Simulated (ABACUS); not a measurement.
# A series of single points on ErAs

System: ErAs (Fm-3m, 2 atoms in the cell).
Method: Kohn-Sham DFT of a periodic cell, PBE, PseudoDojo NC SR 0.4.1 PBE standard, lanthanides 3+ (f in core), spin-polarised (ABACUS 3.10.1).

The 7 runs differ only in the geometry, by an even scaling of the cell at fixed fractional positions. The structure derives from an entry of the Crystallography Open Database.

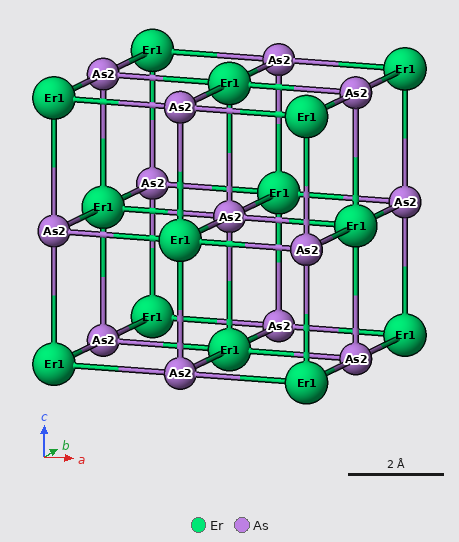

Figure 1. The structure of run 4 (ball-and-stick view of the cell 4 times as large as that of the calculation, set on its symmetry axes, seen slightly off an axis; atoms are numbered from 1 in the order of the input).

### Input of run 4
```
INPUT_PARAMETERS
suffix              ErAs
calculation         scf
basis_type          lcao
pseudo_dir          ./
orbital_dir         ./
symmetry            1
dft_functional      pbe
ecutwfc             100
pseudo_rcut         10
nspin               2
nbands              17
ks_solver           genelpa
smearing_method     fd
smearing_sigma      0.00367493
scf_thr             1e-07
scf_nmax            100
mixing_type         broyden
mixing_beta         0.4
cal_force           1
cal_stress          1
out_mul             1
out_chg             1
out_pot             2
out_elf             1
```

### File STRU of run 4
```
ATOMIC_SPECIES
Er 167.2590 Er.upf
As 74.9216 As.upf

NUMERICAL_ORBITAL
Er_confined-atom_8au_3s2p2d1f.orb
As_confined-atom_7au_2s2p2d.orb

LATTICE_CONSTANT
1.8897261246

LATTICE_VECTORS
0.0000000000 2.8660000000 2.8660000000
2.8660000000 0.0000000000 2.8660000000
2.8660000000 2.8660000000 0.0000000000

ATOMIC_POSITIONS
Direct

Er
0.0
1
0.0000000000 0.0000000000 0.0000000000 1 1 1 mag 0

As
0.0
1
0.5000000000 0.5000000000 0.5000000000 1 1 1 mag 0
```

### File KPT of run 4
```
K_POINTS
0
Gamma
8 8 8 0 0 0
```

Command:
```bash
OMP_NUM_THREADS=1 mpirun -np 4 abacus > log
```

Run 3 differs from it as follows:
```diff
-out_chg             1
-out_pot             2
-out_elf             1
-0.0000000000 2.8660000000 2.8660000000
-2.8660000000 0.0000000000 2.8660000000
-2.8660000000 2.8660000000 0.0000000000
+0.0000000000 2.8467645211 2.8467645211
+2.8467645211 0.0000000000 2.8467645211
+2.8467645211 2.8467645211 0.0000000000
```

### Results, with one run withheld

```csv
run,volume per atom (Å³),"free energy per atom, from the lowest run given (meV)",pressure (GPa)
1,22.129,38.13,7.30
2,22.600,19.99,5.11
3,23.070,?,?
4,23.541,1.44,1.32
5,24.012,0.00,−0.32
6,24.483,3.17,−1.81
7,24.954,10.52,−3.15
```

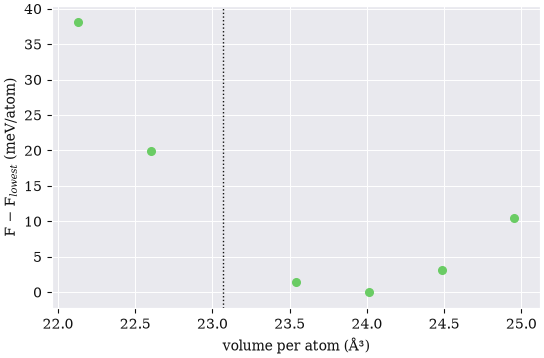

Figure 2. Free energy per atom of the runs given; the dotted line marks run 3.

Estimate the energy of run 3 from the others.

A cubic polynomial in V^(−2/3) (the Birch–Murnaghan form), fitted to the 6 runs given, misses them by at most 0.01 meV per atom. With x = V^(−2/3) − 0.12159 Å⁻², it reads F = 1.0991 + 2111.7 x + 9.3427e+05 x² − 1.0975e+06 x³ (meV per atom). At run 3 it gives 7.95 meV per atom, and the run itself gives 7.96. The slope of the fit gives a pressure −dF/dV of 3.13 GPa there, and the run prints 3.12 GPa. The fit has its minimum at 23.918 Å³ per atom, where V d²F/dV² gives 81 GPa: the bulk modulus at this level, since symmetry fixes the shape and the positions.

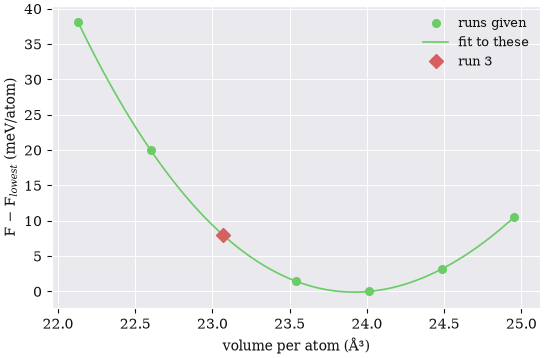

Figure 3. The fit and the withheld run.

### Some lines of the output (run 3)
```
[...]
 E_Fermi        0.8432291665         11.4727213846
 E_Fermi        0.8433563594         11.4744519327
 E_Fermi        0.8433766355         11.4747278022
 E_Fermi        0.8433776597         11.4747417374
 E_Fermi        0.8433782914         11.4747503323
 E_Fermi        0.8433788051         11.4747573221
 E_Fermi        0.8433789721         11.4747595933
 E_Fermi        0.8433791296         11.4747617373
 E_KS(sigma->0) -302.6423123238      -4117.6599034986
 E_Fermi        0.8433793150         11.4747642594
 final etot is -4117.6609208 eV
 EFERMI = 11.474764259 eV
 TOTAL-PRESSURE: 31.200288 KBAR
 !FINAL_ETOT_IS -4117.6609207718029211 eV
```

Notes: Points of doubt noted for this run: f electrons in core; home made orbitals.

Wall time of the runs with 2 atoms in the input: PBE equation of state (6 runs), 15 to 19 s each; PBE single point, 20 s. They ran on 4 MPI ranks of Intel Xeon at 2.6 GHz (Ice Lake). This isn't a like-for-like benchmark. The hosts were shared, so the times are rough.
